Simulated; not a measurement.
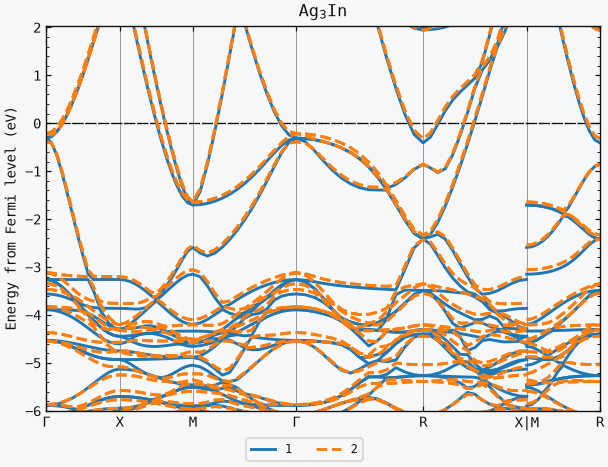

Band structures of Ag$_{3}$In, space group Pm-3m, 4 atoms in the cell (cubic a = 4.144 Å), by two methods on the same cell. Each is counted from its own Fermi level.

Which curve is which? The methods: PBEsol+SOC, PBEsol.

1 is PBEsol; 2 is PBEsol+SOC. PBEsol gives a metal and PBEsol+SOC gives a metal. Spin-orbit coupling splits levels that are degenerate without it.

Settings. PBEsol: built-in PAW, no spin polarisation, no spin-orbit coupling, 6×6×6 k mesh, 420 eV cutoff, Fermi-Dirac smearing of 0.05 eV. PBEsol+SOC: built-in PAW, spin-orbit coupling, no magnetisation, 7×7×7 k mesh, 420 eV cutoff, Fermi-Dirac smearing of 0.05 eV.

The PAW data sets were made with another functional.

Of two timed runs behind this (inputs of 4 atoms), the shorter took 9.2 s of wall time and the longer 60 s, on 2 threads of Arm Neoverse N1 or Arm Neoverse V2. The hosts were shared with other jobs. The program was a development build.
